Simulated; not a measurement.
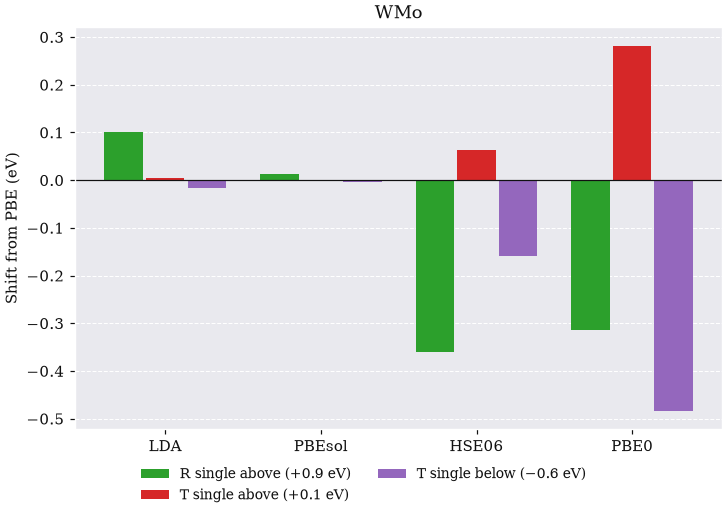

Levels near the Fermi level of WMo, space group Cmmm (No. 65), 2 atoms in the primitive cell (a = 2.74 Å, b = 2.74 Å, c = 4.49 Å, α = 90.00°, β = 90.00°, γ = 109.49°), a metal, by five methods on one cell, as shifts from PBE. Each level is counted from the Fermi level of its run and named by k point, degeneracy (spin aside) and side; the legend gives its PBE energy. In reduced coordinates of the cell that was run, R is (0, 0.5, 0.5) and T is (−0.5, 0.5, 0.5).

Which method departs most from PBE, and how?

Answer. PBE0: it moves R single above by −0.31 eV, T single above by +0.28 eV and T single below by −0.48 eV. Exact exchange pushes filled levels down from the Fermi level and so widens the occupied bands.

```csv
method,R single above (eV),T single above (eV),T single below (eV)
LDA,1.02,0.12,−0.58
PBE,0.92,0.12,−0.56
PBEsol,0.93,0.12,−0.57
HSE06,0.56,0.18,−0.72
PBE0,0.60,0.40,−1.05
```

Settings. LDA: built-in PAW, 10×10×6 k mesh, 420 eV cutoff, Fermi-Dirac smearing of 0.05 eV. PBE: built-in PAW, 10×10×6 k mesh, 420 eV cutoff, Fermi-Dirac smearing of 0.05 eV. PBEsol: built-in PAW, 10×10×6 k mesh, 420 eV cutoff, Fermi-Dirac smearing of 0.05 eV. HSE06: built-in PAW, 6×6×4 k mesh, 420 eV cutoff, Fermi-Dirac smearing of 0.05 eV. PBE0: built-in PAW, 6×6×4 k mesh, 420 eV cutoff, Fermi-Dirac smearing of 0.05 eV. No run carries moments or holds spin-orbit coupling.

Spin-orbit coupling is left out, which matters for W. The cell comes from a database of computed structures, and whether it is the stable form of this composition wasn't checked. LDA, PBEsol, HSE06 and PBE0: the PAW data sets were made with another functional. HSE06 and PBE0: the k mesh is coarse, so the values aren't converged, least of all with exact exchange. PBE0: unscreened exact exchange wrongly thins out the states at the Fermi level of a metal. The meshes or smearings differ, which moves the Fermi levels.

Wall times with 2 atoms in the input: PBE single point, 1.9 s on 2 threads; LDA single point, 4.2 s on one thread; PBEsol band structure, 4.5 s on 2 threads; HSE06 single point, 19 s on one NVIDIA H100 GPU, with 2 threads; PBE0 single point, 39 s on 2 threads. They ran on 1 to 2 threads of various AMD EPYC, Arm Neoverse and Intel Xeon processors, plus one NVIDIA H100 GPU for one of the runs. Launch command of the longest: `dft run input.yaml --threads 2 --pin off --max-ram 5632MiB --backend cpu --events-out ev --progress --plain --runs-dir out`. Each time covers all that its run computed. The hosts were shared with other jobs. The program was a development build.
